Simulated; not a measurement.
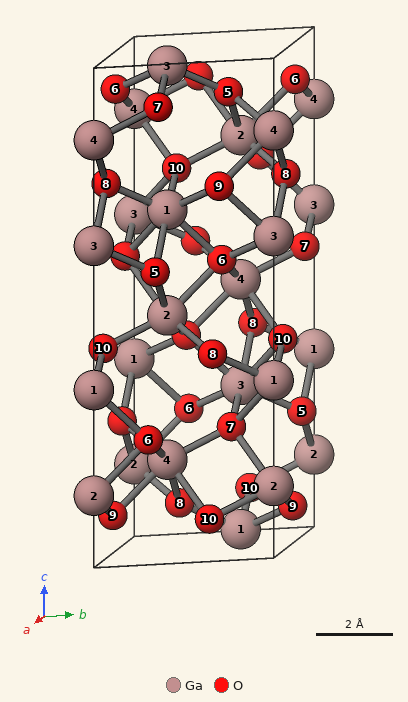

**Figure 1.** The input geometry (ball-and-stick view of the cell 3 times as large as that of the calculation, set on its symmetry axes, seen slightly off an axis; atoms are numbered from 1 in the order of the input).

Single-point calculation, with input and output: Ga2O3

The run: single-point calculation of Ga2O3 (R-3c, 10 atoms in the cell). Method and program: DFT PBEsol, scalar-relativistic, plane waves, PAW, no spin polarisation.

The structure derives from an entry of the Crystallography Open Database. Figures and captions count atoms from 1; the log counts them from 0 in places.

### Output
```
scf.n_extra_bands = 8 over 44 filled bands (N_el = 88.0): the run solves 52 bands
Engine: dft, aarch64-unknown-linux-gnu
Pseudopotentials: kind: paw
Pseudopotential: Ga, paw, valence charge 13, recommended cutoff 420 eV (normal), Ga.paw
Pseudopotential: O, paw, valence charge 6, recommended cutoff 420 eV (normal), O.paw
Functional definition: PBEsol
  exchange = pbesol_x
  correlation = pbesol_c
Crystal: 10 atoms, lattice volume = 97.070 Å³
Basis set: ecut = 420 eV, 1899 PW (Γ), exchange–correlation on 72×72×72 points (8 copies of the dense FFT grid, shifted against one another)
Bands: 52, of which v1, the nominal top of the filled ones, is band 44 counted from 1 (43 counted from 0)
Symmetry: 12 space group operations
Space group: R-3c (ITA 167), of the structure as read, at distance tolerance 4.6e-5 Å
k-points: 32 of 216
Non-local potential: Ga, projectors of the file, l = 0: 2, l = 1: 2, l = 2: 3, l = 3: 1
Non-local potential: O, projectors of the file, l = 0: 2, l = 1: 2, l = 2: 1
PAW form: soft (Blöchl's): semilocal exchange-correlation on the pseudo side does not see the compensation charge
PAW frozen core: Ga, regenerated for the run's functional, and the local potential with it (the file was generated under x = pbe(κ = 0.804, μ = 0.2195149727645171), c = pbe(β = 0.06672455060314922))
PAW frozen core: O, regenerated for the run's functional, and the local potential with it (the file was generated under x = pbe(κ = 0.804, μ = 0.2195149727645171), c = pbe(β = 0.06672455060314922))
PAW one-centre angular grid: Ga, 590 points (default); XC on 64 Gauss nodes
PAW one-centre angular grid: O, 110 points (default); XC on 64 Gauss nodes
Initial density: superposition of atomic densities (neutral atoms: chi_scale 0, normalization atom), corrected by the library's trained network
Initial wavefunctions: pseudopotential atomic-orbital guess
Functional: x = pbesol(κ = 0.804, μ = 0.12345679012345678), c = pbesol(β = 0.046)
SCF iter   1: F=—  HF=-18341.820951 eV  |F-HF|=—  |Δ(HF+E_count)|=         —  Δρ=1.73e-2  dr2=2.18e-1  ethr=1.77e-3  ⟨swp⟩=6.6  Hψ=6011  notcnv=0  defer=2
preconditioner: auto → Resta (q_TF=auto, 2.684 Å⁻¹)  ε∞=5.2  [insulator: Δε(μ)=2.562 eV  Ē_g=17.301 eV  σ=0.020 eV  W_gap=1.00  n_scr=26 (ndim 8)  ℏωp=35.4 eV  f_vac=0.015  D(μ)=0.00/eV (n_scr^D=0)  ε∞_Penn≈5.2]
SCF iter   2: F=—  HF=-18341.756073 eV  |F-HF|=—  |Δ(HF+E_count)|=   6.49e-2  Δρ=2.33e-3  dr2=2.92e-3  ethr=2.48e-4  ⟨swp⟩=2.1  Hψ=2621  notcnv=0  defer=83
SCF iter   3: F=—  HF=-18341.755995 eV  |F-HF|=—  |Δ(HF+E_count)|=   7.86e-5  Δρ=1.15e-3  dr2=7.12e-4  ethr=3.32e-6  ⟨swp⟩=2.0  Hψ=2303  notcnv=0  defer=83
SCF iter   4: F=—  HF=-18341.756127 eV  |F-HF|=—  |Δ(HF+E_count)|=   1.33e-4  Δρ=4.57e-4  dr2=1.25e-4  ethr=8.09e-7  ⟨swp⟩=2.7  Hψ=3189  notcnv=0  defer=83
SCF iter   5: F=—  HF=-18341.756075 eV  |F-HF|=—  |Δ(HF+E_count)|=   5.19e-5  Δρ=1.00e-4  dr2=9.61e-6  ethr=1.42e-7  ⟨swp⟩=2.8  Hψ=3372  notcnv=0  defer=83
SCF iter   6: F=—  HF=-18341.756087 eV  |F-HF|=—  |Δ(HF+E_count)|=   1.19e-5  Δρ=2.13e-5  dr2=2.60e-7  ethr=1.09e-8  ⟨swp⟩=2.0  Hψ=2989  notcnv=0  defer=83
SCF iter   7: F=-18341.756087 eV  HF=-18341.756087 eV  |F-HF|=9.19e-9  |Δ(HF+E_count)|=   3.69e-8  Δρ=4.03e-6  dr2=1.50e-8  ethr=1.14e-10  ⟨swp⟩=13.2  Hψ=11184  notcnv=0
SCF 1 converged in 7 iterations: F = -18341.756087 eV  dr2 = 1.50e-8
  greatest PAW one-centre occupation: 0.998 electrons in one spin orbital (limit 2), on the Ga atom at site 3 (counted from 0), in its partial waves of l = 2
```

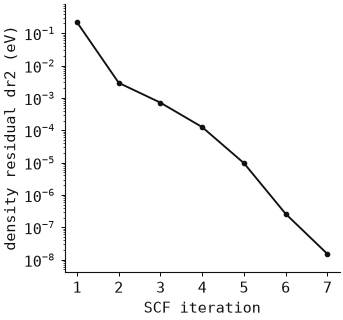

**Figure 2.** Convergence of the self-consistent field: density residual dr2 against the SCF iteration. The residual falls at every step.

```
NSCF: frozen V_eff on 9 k-points
SCF converged after 7 iterations
Free energy (F): -18341.756087 eV
Harris-Foulkes:  -18341.756087 eV  (|F-HF|=9.19e-9)
Internal energy: -18341.756087 eV  (E = F + TS)
E sigma→0 (E₀):  -18341.756087 eV
Fermi energy:    10.342794 eV
--- Per-component energies (eV) ---
  E_band       = -5.554963
  E_kinetic    = 1518.892055
  E_local      = -8529.641518  (includes V_loc(G=0)·N_el)
  E_nonlocal   = 2029.027024
  E_hartree    = 3846.311650
  E_xc         = -705.554443
  E_vxc        = -788.042737  (∫ρ·V_xc dr)
  E_paw        = -8753.101968  (= ΣΔE_a)
  E_vpaw       = -1928.432130  (= ΣTr[D̂ρ^β])
  E_aug_tail   = 0.014500  (compensation charges beyond the density's cutoff)
  E_ewald      = -7751.367027
  E_core_change = 3.663639  (= ΣΔE_core)
  E_smearing   = -0.000000  (= −TS)
  E_closure    = 0.000000  (closes the sum)
  Σ components = -18341.756087   (vs F -18341.756087, Δ=0.00e0)
--- Forces (eV/Å), atoms counted from 1 ---
  atom   1  Ga    -0.00000000     0.00000000    -0.00000824
  atom   2  Ga    -0.00000000    -0.00000000     0.00000824
  atom   3  Ga     0.00000000    -0.00000000     0.00000824
  atom   4  Ga     0.00000000     0.00000000    -0.00000824
  atom   5  O      0.00008101     0.00000000     0.00000000
  atom   6  O     -0.00004050     0.00007015     0.00000000
  atom   7  O     -0.00004050    -0.00007015    -0.00000000
  atom   8  O     -0.00008101     0.00000000    -0.00000000
  atom   9  O      0.00004050    -0.00007015    -0.00000000
  atom  10  O      0.00004050     0.00007015     0.00000000
  max |Σ_I F_I| component: 6.95e-18 eV/Å
--- Stress (GPa, compression-positive) ---
        0.003638      -0.000000       0.000000
        0.000000       0.003638       0.000000
        0.000000       0.000000       0.003216
  P = ⅓ Tr σ = 0.0035 GPa (0.035 kbar)
--- Band table (eV; the first three rows and the last of 32) ---
  k-point 0: bands = ["-9.9276", "-7.9078", "-7.9078", "-7.8734", "-7.8539", "-7.8539", "-3.6928", "-3.6928", "-3.6008", "-3.6008", "-3.5293", "-3.5004", "-3.4535", "-3.4535", "-3.4158", "-3.4158", "-3.3612", "-3.3612", "-3.2860", "-3.2844", "-3.2844", "-3.2792", "-3.0388", "-3.0388", "-2.4243", "-2.4243", "1.7394", "2.4062", "3.6812", "3.6812", "4.7004", "5.0186", "5.3599", "5.3599", "5.6620", "7.9754", "7.9754", "8.4528", "8.4528", "8.6551", "8.6732", "8.6732", "8.7374", "8.7374", "11.6910", "15.5748", "15.6579", "17.7577", "19.0137", "19.0137", "19.1975", "19.7657"]
  k-point 1: bands = ["-9.8011", "-8.0380", "-7.9199", "-7.9137", "-7.8658", "-7.8406", "-3.6781", "-3.6751", "-3.5985", "-3.5929", "-3.5296", "-3.5011", "-3.4466", "-3.4447", "-3.4284", "-3.4222", "-3.3727", "-3.3656", "-3.2995", "-3.2850", "-3.2823", "-3.2243", "-3.0738", "-3.0351", "-2.5417", "-2.4629", "1.9029", "2.3719", "3.2979", "4.1883", "4.3681", "5.1732", "5.6265", "5.9924", "6.2697", "7.2102", "7.8545", "7.9598", "8.2205", "8.4296", "8.4597", "8.5423", "8.8046", "8.9173", "12.5475", "15.4752", "16.0257", "17.3944", "18.1440", "18.7381", "19.7231", "19.7749"]
  k-point 2: bands = ["-9.4465", "-8.4217", "-7.9527", "-7.9397", "-7.8761", "-7.8558", "-3.6520", "-3.6299", "-3.5814", "-3.5753", "-3.5280", "-3.5093", "-3.4649", "-3.4600", "-3.4253", "-3.4224", "-3.3826", "-3.3682", "-3.3247", "-3.2880", "-3.2792", "-3.1774", "-3.0597", "-3.0099", "-2.7544", "-2.5967", "2.2089", "2.7096", "2.7772", "4.2641", "4.9481", "5.6481", "5.7463", "6.4309", "6.8174", "6.9667", "7.2879", "7.3402", "7.9889", "8.0301", "8.2595", "8.3407", "8.7972", "8.9349", "14.0313", "15.3496", "16.0087", "16.6180", "18.0598", "18.3606", "19.6193", "20.1969"]
  k-point 31: bands = ["-9.0323", "-9.0323", "-7.8837", "-7.8837", "-7.8837", "-7.8837", "-3.6071", "-3.6071", "-3.6071", "-3.6071", "-3.5915", "-3.5915", "-3.4662", "-3.4662", "-3.4662", "-3.4662", "-3.2982", "-3.2982", "-3.2982", "-3.2982", "-3.2204", "-3.2204", "-2.8257", "-2.8257", "-2.8257", "-2.8257", "2.7294", "2.7294", "4.5579", "4.5579", "5.0430", "5.0430", "5.0430", "5.0430", "6.4792", "6.4792", "7.4962", "7.4962", "7.4962", "7.4962", "8.6897", "8.6897", "8.6897", "8.6897", "14.7528", "14.7528", "16.7425", "16.7425", "18.2922", "18.2922", "20.3886", "20.3886"]
```

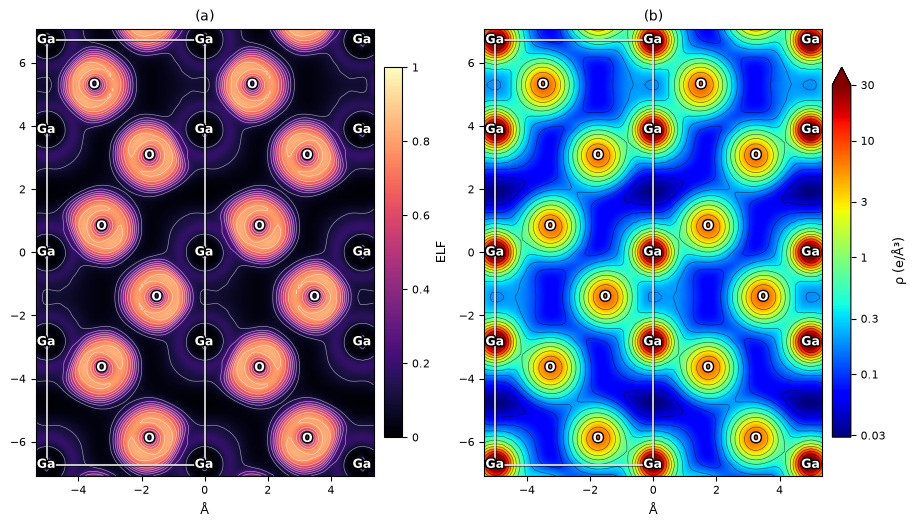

**Figure 3.** (a) ELF; (b) valence electron density on the (100) plane of the conventional cell. The section cuts through Ga and O sites. Ga–O (1.93 Å): ρ is about 0.69 e/Å³ halfway; the ELF is about 0.35 at the midpoint. Ga–O (2.08 Å): the density is about 0.5 e/Å³ at the midpoint; the ELF is about 0.30 at the midpoint. Away from the nuclei the density in this plane falls to 0.03 e/Å³ at its lowest. The plotted fields are those of the smooth pseudo-waves, so they aren't physical inside the PAW spheres.

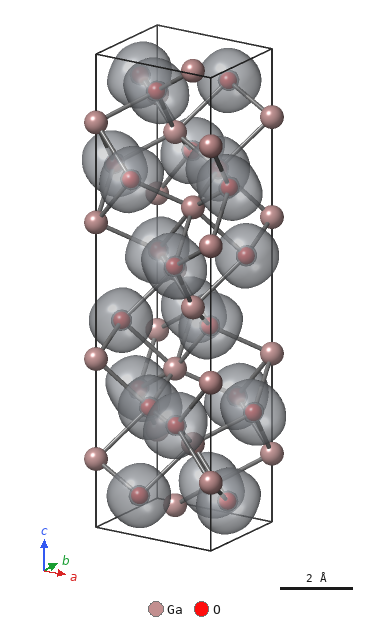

**Figure 4.** Isosurface of the ELF at 0.6 (grey), seen slightly off an axis. Only the valence region is drawn (cores and ρ < 0.01 e/Å³ removed). Sticks mark near contacts. The outline is the cell set on symmetry axes. Values along some short contacts: Ga–O (1.93 Å): the ELF is about 0.35 at the midpoint. Ga–O (2.08 Å): the ELF is about 0.30 at the midpoint.

This output came from the following input.

### The input
```yaml
crystal:
  lattice:
    - [2.5001693907, 1.4434734707, 4.4828774108]
    - [-2.5001693907, 1.4434734707, 4.4828774108]
    - [0.0, -2.8869469415, 4.4828774108]
  atoms:
    - { symbol: Ga, position: [0.3557027802, 0.3557027802, 0.3557027802] }
    - { symbol: Ga, position: [0.1442972198, 0.1442972198, 0.1442972198] }
    - { symbol: Ga, position: [0.6442972198, 0.6442972198, 0.6442972198] }
    - { symbol: Ga, position: [0.8557027802, 0.8557027802, 0.8557027802] }
    - { symbol: O, position: [0.5527841072, 0.9472158928, 0.25] }
    - { symbol: O, position: [0.25, 0.5527841072, 0.9472158928] }
    - { symbol: O, position: [0.9472158928, 0.25, 0.5527841072] }
    - { symbol: O, position: [0.4472158928, 0.0527841072, 0.75] }
    - { symbol: O, position: [0.75, 0.4472158928, 0.0527841072] }
    - { symbol: O, position: [0.0527841072, 0.75, 0.4472158928] }
basis:
  ecutwfc: 420
kpoints:
  mp_grid: { grid: [6, 6, 6] }
  band_path:
    path:
      - [0.0, 0.0, 0.0]
      - [0.5, 0.5, 0.5]
      - [0.764211917, 0.235788083, 0.5]
      - [0.5, -0.235788083, 0.235788083]
      - [0.5, 0.0, 0.0]
      - [0.3678940415, -0.3678940415, 0.0]
      - [0.6321059585, 0.0, 0.3678940415]
      - [0.5, 0.0, 0.5]
      - [0.0, 0.166667, -0.166667]
    npoints: 1
hamiltonian:
  xc: pbesol
scf:
  occupations: { method: gaussian, width: 0.02 }
  n_extra_bands: 8
output:
  forces: true
  stress: true
  eigenvalues: true
  write_density: true
  write_potential: true
  elf: true
  volumetric_format: npy
```

Command:
```bash
dft run input.yaml --threads 2 --pin off --max-ram 5120MiB --backend cpu --events-out ev --progress --plain --runs-dir out
```

### Results in brief

- outcome: converged
- space group (tolerance 0.01 Å): R-3c (167)
- electrons treated: 88
- free energy: −18341.7561 eV
- Fermi energy: 10.343 eV
- gap on the k-point mesh: 2.70 eV
- gap on the band path: 2.70 eV
- pressure: 0.00 GPa
- largest force (length of the vector): under 0.001 eV/Å
- hardware: 2 threads of Arm Neoverse N1, 16 GiB of memory available, shared host
- wall time: 13 s (CPU time 26 s)
- peak memory: 0.44 GiB
